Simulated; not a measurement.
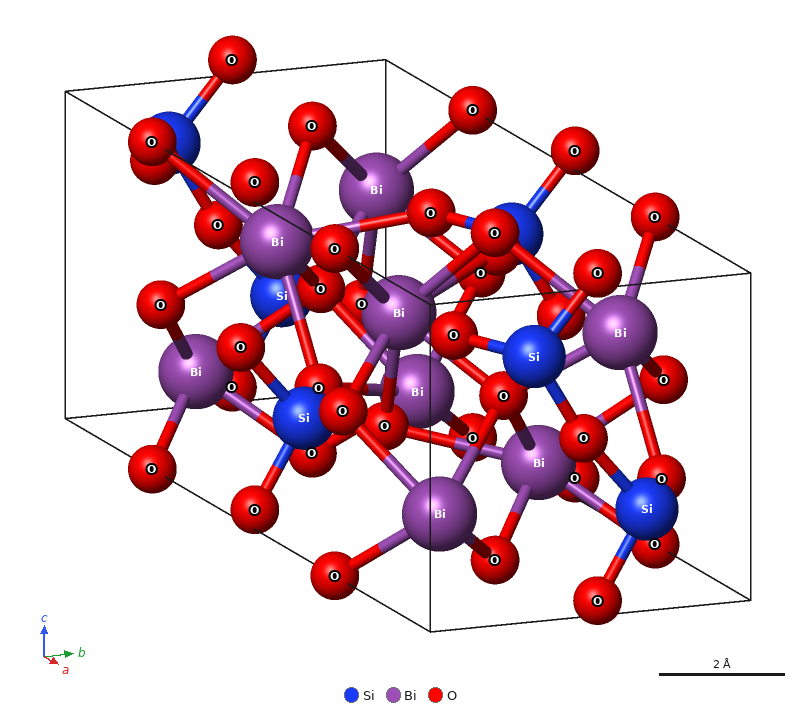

A ball-and-stick rendering, viewed slightly off an axis. The outline marks the conventional unit cell.

The lattice constants are a = 15.45 Å, b = 5.57 Å, c = 5.42 Å, α = 90.00°, β = 90.00°, γ = 90.00°.

The composition is SiBi₂O₅.

### State the lattice type.

Base-centred orthorhombic.

### How many neighbours does Si have, and of what kind?

Each Si has four O in a distorted tetrahedral arrangement at about 1.6 to 1.7 Å.

### Describe the environment of the Bi atoms.

Six O at about 2.2 to 2.6 Å.

### Describe the connectivity.

The bonds build a three-dimensional framework.

It goes back to a structure listed in the Materials Project. Earlier steps of the study may have refined or changed the cell and positions. The program was used for an electronic-structure calculation on it.

At this level of theory the cell isn't at rest (stretched, at -8 GPa), so its distances can differ from those at equilibrium, the more so the softer the solid.

Run time: the LDA single point behind this (16 atoms in its input) took 3.9 min of wall time on 4 threads of Arm Neoverse V1, with a peak memory of 2 GiB. The host was shared, and the program was a development build.
